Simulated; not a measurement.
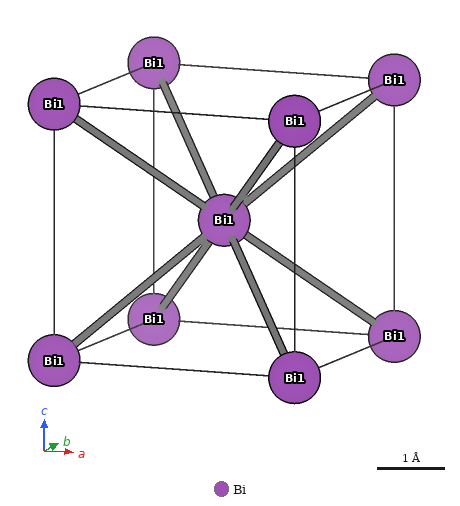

The starting point is a symmetric starting cell of Bi (made from another compound by putting Bi in place of Sb). A ball-and-stick model of the conventional cell (2 times the calculation's cell), seen slightly off an axis. Lengths and directions refer to the drawn axes.

The calculation used DFT PBE, scalar-relativistic, plane waves, PAW. Set-up: plane-wave cutoff 420 eV; k-point mesh 14 × 14 × 14; occupations gaussian; smearing width 0.1 eV; no spin polarisation.

Change: All lengths are scaled by +3.4 % (volume +10.5 %), the atoms keeping their fractional coordinates. No relaxation follows. The starting cell wasn't computed here and needn't be at equilibrium, so the pressure needn't be due to the change alone.

The input:
```yaml
crystal:
  lattice:
    - [-2.009710147, 2.009710147, 2.009710147]
    - [2.009710147, -2.009710147, 2.009710147]
    - [2.009710147, 2.009710147, -2.009710147]
  atoms:
    - { symbol: Bi, position: [0.0, 0.0, 0.0] }
basis:
  ecutwfc: 420
kpoints:
  mp_grid: { grid: [14, 14, 14] }
hamiltonian:
  xc: pbe
scf:
  occupations: { method: gaussian, width: 0.1 }
output:
  forces: true
  stress: true
  eigenvalues: true
  populations: true
```

Launched with:
```bash
dft run input.yaml --threads 1 --pin off --max-ram 1331MiB --backend cpu --events-out ev --progress --plain --runs-dir out
```

What does the calculation give for the changed structure?

The pressure is −1.4 GPa (not all of it need come from the change, since the unchanged cell can be under pressure at this level too). All forces vanish by symmetry. Near-neighbour distances before and after: Bi–Bi 3.367 → 3.481 Å. The space group stays Im-3m (No. 229).

Drawn alike, the variant:

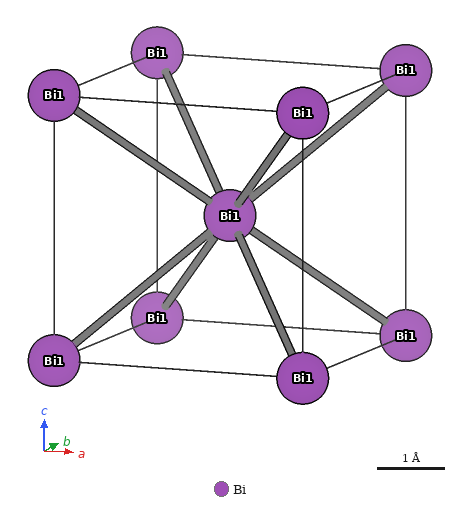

Run time: the PBE single point behind this took 2.3 s of wall time on one thread (processor not recorded). The program was a development build.
